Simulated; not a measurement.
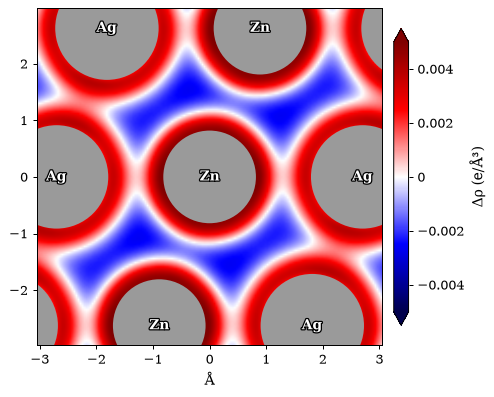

ZnAg: difference of two self-consistent densities at the same geometry, ρ(LDA) − ρ(PBEsol), on the (111) plane of the conventional cell. Grey discs cover the cores, where the PAW densities can't be compared. Cores are masked to 0.8 Å (Zn) and 0.9 Å (Ag).

Space group Cmmm. The cell comes from a database of computed structures, not from a measurement.

Both runs: unnamed code, scalar-relativistic, plane waves and PAW, same cutoff, k-points and PAW files (made with PBE).

What differs between the two levels of theory?

Answer. Against PBEsol, and outside the masked cores, the largest gain lies at the edge of the masked core of Zn, and the largest loss, 0.003 e/Å³, lies 1.7 Å from a zinc nucleus and 2.1 Å from a silver one.
Bader charges are Zn +0.19 and Ag −0.19 e with PBEsol and Zn +0.19 and Ag −0.19 e with LDA. Among metals such charges hang on how the charge between the atoms is shared out.
At this volume the pressure is −3 GPa with PBEsol and −7 GPa with LDA.

Run times: 36 s (LDA) and 38 s (base cell), on 1 thread of Arm Neoverse N1 (shared host).
